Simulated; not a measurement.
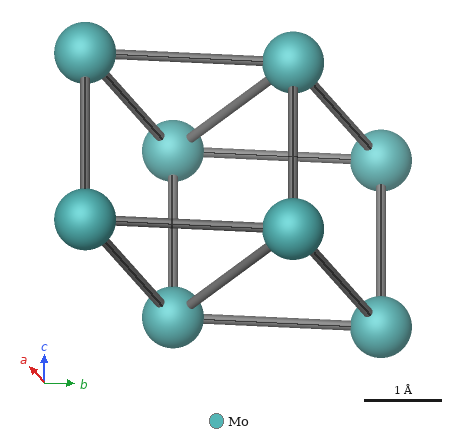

A ball-and-stick rendering, viewed from a general direction. The outline marks the conventional unit cell.

Mo, space group P6/mmm (No. 191), a = 2.74 Å, b = 2.74 Å, c = 2.55 Å, α = 90.00°, β = 90.00°, γ = 120.00°.

The calculation used DFT PBEsol, scalar-relativistic, plane waves, PAW, with an energy cutoff of 420 eV, a 24×24×24 sampling of the Brillouin zone, Gaussian smearing of 0.15 eV, no spin polarisation.

### Does it come out as a metal, or with a gap?

A metal: bands cross the Fermi level.

### Give the pressure and its sign.

The computed pressure is -5.1 GPa (stretched: it would shrink). The stress isn't hydrostatic: its largest component is 10.9 GPa in size.

Starting structure: a structure listed in the Materials Project. The cell was then strained or its atoms displaced on purpose. The program was used for an electronic-structure calculation on it.

At this level of theory the run's own cell isn't at rest (stretched, at -5 GPa), so its distances can differ from those at equilibrium, the more so the softer the solid.

Cost: the PBEsol single point behind this took 1.9 s (wall time) on 2 threads of Intel Xeon 6975P-C (Granite Rapids), with a peak memory of 0.47 GiB. The command was `dft run input.yaml --threads 2 --pin off --max-ram 5120MiB --backend cpu --events-out ev --progress --plain --runs-dir out`. The host was shared, so the time is rough. The program was a development build.
